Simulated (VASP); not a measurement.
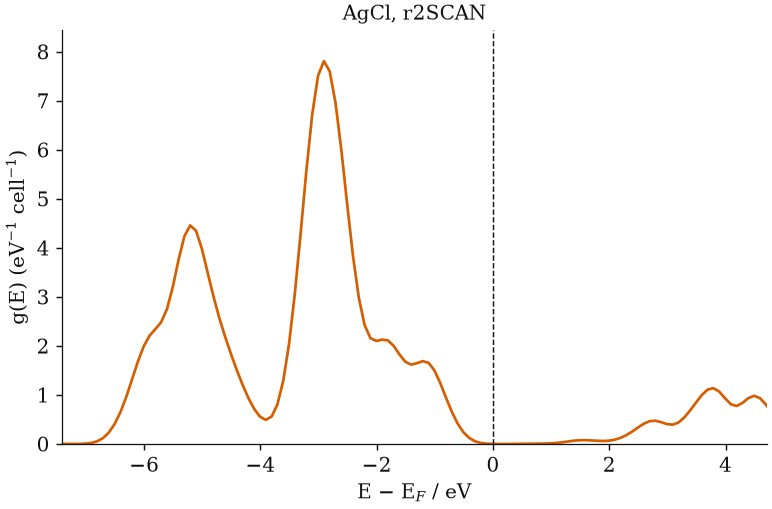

Density of states. Energies are counted from the Fermi level, put mid-gap where there is a gap. The DOS curve is built from the levels of the k mesh with Gaussians 0.55 eV wide, which also blur the band edges; ripples of that width can come from the mesh.

System: rocksalt AgCl, space group Fm-3m, 2 atoms in the primitive cell.

```cif
data_structure
_symmetry_space_group_name_H-M 'P 1'
_symmetry_Int_Tables_number 1
_cell_length_a 3.8502
_cell_length_b 3.8502
_cell_length_c 3.8502
_cell_angle_alpha 60.000
_cell_angle_beta 60.000
_cell_angle_gamma 60.000
_cell_volume 40.36
loop_
_atom_site_label
_atom_site_type_symbol
_atom_site_fract_x
_atom_site_fract_y
_atom_site_fract_z
_atom_site_occupancy
Ag1 Ag 0.00000 0.00000 0.00000 1
Cl1 Cl 0.50000 0.50000 0.50000 1
```

Level of theory: r2SCAN, VASP PAW PBE potentials, release 64 (Ag, Cl), no spin polarisation, no spin-orbit coupling, 8×8×8 k mesh, 520 eV cutoff, Gaussian smearing of 0.03 eV; code VASP.

Is there a gap at the Fermi level, and how wide?

Answer. There is a gap; over the k points computed it is 1.43 eV (indirect; the smallest direct gap on the k mesh is 3.91 eV).

Where is the tallest peak of the filled states in the window?

Answer. Within the window shown, the tallest peak of the filled states lies 2.2 eV under the valence-band top, at about 7.8 states per eV and cell.

The PAW data sets were made with another functional. LDA, GGA and most meta-GGA functionals understate gaps. The cell is at 3 GPa in this functional. The cell was derived from a database entry in an earlier step, so it needn't be the measured one.

Time and hardware: the r2SCAN band structure behind this (2 atoms in its input) needed 5.4 min on one MPI rank of AMD EPYC 9R45 (Zen 5). Command: `mpirun -np 1 vasp_std > vasp.out`. The host was shared, so the time is rough.
